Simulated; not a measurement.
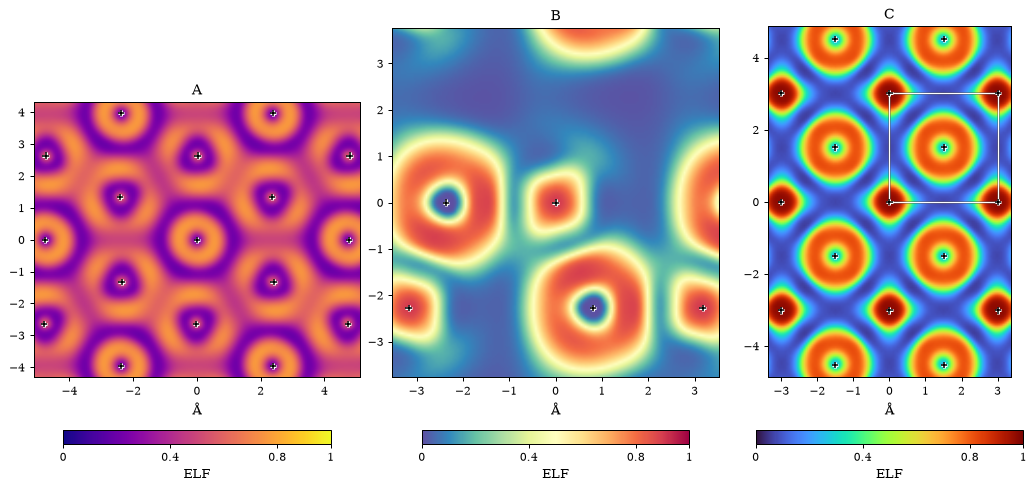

The electron localisation function of 3 systems, each on a plane through atoms (crosses mark nuclei in the plane).

The calculation used Kohn-Sham DFT of a periodic cell, PBE, built-in PAW.

System 1: Si2Mo, the (001) plane of the conventional cell. Space group C222; a cell that goes back to a database of computed crystals (as listed there, or changed since), not necessarily the ambient phase; computed pressure about −4 GPa in this cell.

System 2: CoO, the (001) plane of the conventional cell. Space group I4/mmm; computed pressure about −18 GPa in this cell.

```
Co O
1.0
     3.01600    0.00000    0.00000
     0.00000    3.01600    0.00000
     0.00000    0.00000    4.21450
Co O
2 2
Direct
  0.00000 0.00000 0.00000
  0.50000 0.50000 0.50000
  0.00000 0.00000 0.50000
  0.50000 0.50000 0.00000
```

System 3: MnS, the (110) plane of the conventional cell. Space group P6₃mc; a cell that goes back to a database of computed crystals (as listed there, or changed since), not necessarily the ambient phase; computed pressure about −20 GPa in this cell; the program warned that no starting moments were given; spin-polarised, but the moments vanished.

Q: Which map belongs to which system?

A: Panel A is system 1, Si2Mo: the plane holds Mo and Si. Panel B is system 3, MnS: the plane holds Mn and S. Mn–S (2.36 Å): the ELF peaks at about 0.90 in the valence shell of S, 0.9 Å from its nucleus, and is about 0.55 at the midpoint. Panel C is system 2, CoO: the plane holds Co and O. Co–O (2.13 Å): the ELF peaks at about 0.80 in the valence shell of O, 0.6 Å from its nucleus, and is about 0.15 at the midpoint; no localised pair shows between them.

Timing: 3 timed runs behind this (PBE single point; inputs of 2 to 9 atoms) took 1.3 to 3.4 s of wall time each, on 2 to 4 threads of various AMD EPYC, Arm Neoverse and Intel Xeon processors. Launch command of the longest: `dft run input.yaml --threads 4 --pin off --max-ram 11264MiB --backend cpu --events-out ev --progress --plain --runs-dir out`. The hosts were shared, and the program was a development build.
